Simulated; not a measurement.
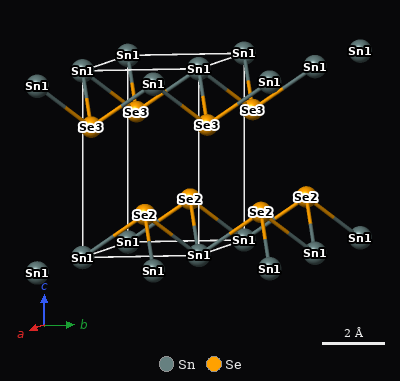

Solid SnSe$_{2}$ (set up in P-3m1) (coarse preliminary run), before the relaxation. Style: ball-and-stick. Shown: the cell of the calculation, repeated 2 × 2 × 1 with one cell outlined, slightly off an axis.

The calculation used an electronic-structure code, DFT PBE, scalar-relativistic, plane waves, PAW.

Input
```yaml
crystal:
  lattice:
    - [3.8109987816, 0.0, 0.0]
    - [-1.9054993908, 3.3004217586, 0.0]
    - [0.0, 0.0, 6.137]
  atoms:
    - { symbol: Sn, position: [0.0, 0.0, 0.0] }
    - { symbol: Se, position: [0.3333333333, 0.6666666667, 0.25] }
    - { symbol: Se, position: [0.6666666667, 0.3333333333, 0.75] }
basis:
  ecutwfc: 420
kpoints:
  mp_grid: { grid: [6, 6, 4] }
hamiltonian:
  xc: pbe
scf:
  occupations: { method: gaussian, width: 0.1 }
output:
  forces: true
  stress: true
  eigenvalues: true
relax:
  adjacent_minimum: "off"
  f_tol: 0.05
  max_steps: 80
  cell: { stress_tol: 0.5 }
```

Command:
```bash
dft run input.yaml --threads 1 --pin off --max-ram 2560MiB --backend cpu --events-out ev --progress --plain --runs-dir out
```

Where does the relaxation end?

Answer. The largest moves relative to the cell, 0.11 Å, are those of Se2 and Se3. Se2 goes along −c. Sn stays in place. Cell: a = b 3.811 → 3.876 Å (+1.7 %), c 6.137 → 6.786 Å (+10.6 %). Volume +14.4 %. Some distances before and after: Sn1–Se2 2.682 → 2.745 Å. The space group stays P-3m1 (No. 164). The energy falls by 0.112 eV per cell of the calculation in 4 accepted moves (6 points after the start). The largest force component goes from 0.71 to 0.014 eV/Å. The pressure goes from 5.31 to 0.13 GPa. The line search rejected the trial step at point 1 of the run, counted from 0. At 1 point the geometry stayed and the basis and grid were re-selected for the new cell (energy shift of 2.9 meV per cell of the calculation at most each time).

History of the run:

```tsv
step	E − E(0), meV/atom	largest force component, eV/Å	pressure, GPa	volume, Å³/atom	note
0	0.00	0.7107	5.31	25.730	
1	21.63	1.0886	-3.79	28.295	rejected
2	-31.12	0.0251	0.33	27.368	
3	-33.70	0.0324	0.09	28.140	
4	-36.05	0.0056	0.06	28.868	
5	-36.48	0.0163	0.12	29.430	
6	-37.45	0.0144	0.13	29.430	same geometry, new basis
```

The end point in the same view:

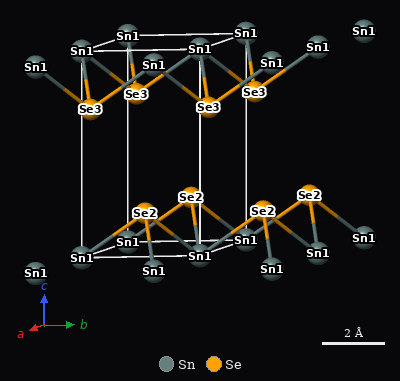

Limits of the set-up: without a dispersion correction the spacing of layers or molecules that only dispersion holds together is unreliable.

Time and hardware: a run of the PBE cell relaxation behind this (3 atoms in its input) took 58 s (wall time) on one thread of Intel Xeon at 2.5 GHz (Skylake/Cascade Lake), with a peak memory of 0.41 GiB. The host was shared, and the program was a development build.
